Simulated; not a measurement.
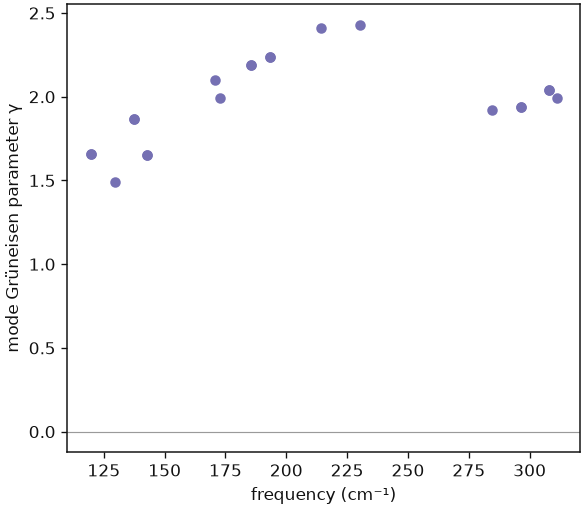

The plot gives the computed mode Grüneisen parameters against frequency for AlCu₃, space group P6_3/mmc (No. 194).

The given structure:
```xyz
8
Lattice="5.1446 0.0000 0.0000 -2.5723 4.4554 0.0000 0.0000 0.0000 4.1761" Properties=species:S:1:pos:R:3 pbc="T T T"
Al    2.5723    1.4851    1.0440
Al    0.0000    2.9702    3.1321
Cu    1.2755    0.7364    3.1321
Cu    3.8691    0.7364    3.1321
Cu    2.5723    2.9826    3.1321
Cu    1.2968    3.7190    1.0440
Cu   -1.2968    3.7190    1.0440
Cu    0.0000    1.4728    1.0440
```

Computed with an electronic-structure code: mode Grüneisen parameters, minus d ln(frequency) over d ln(volume), from cells at 0.98 and 1.02 times the rest volume with shape and atoms relaxed, modes matched by rank; plane waves with PAW datasets, Γ-centred k mesh. Level: PBEsol, no spin polarisation.

- wave cutoff: 420 eV
- k mesh: 12×12×8
- occupations: Fermi–Dirac
- smearing width: 0.15 eV
- phonon method: linear response
- q mesh: 1×1×1

What range do the mode Grüneisen parameters cover, and does any mode soften under pressure?

They run from 1.49 to 2.43; none is negative, so every mode shown stiffens under compression.

Limits of the calculation: metal sensitive to the k mesh.

Wall-clock times: PBEsol fixed-volume relaxation (2 runs, 8 atoms), 51 to 55 s each; PBEsol cell relaxation (8 atoms), 70 s; PBEsol phonon run (3 runs), 14 to 35 min each. They ran on 2 threads of various Arm Neoverse and Intel Xeon processors. This isn't a like-for-like benchmark. The hosts were shared with other jobs. The program was a development build.
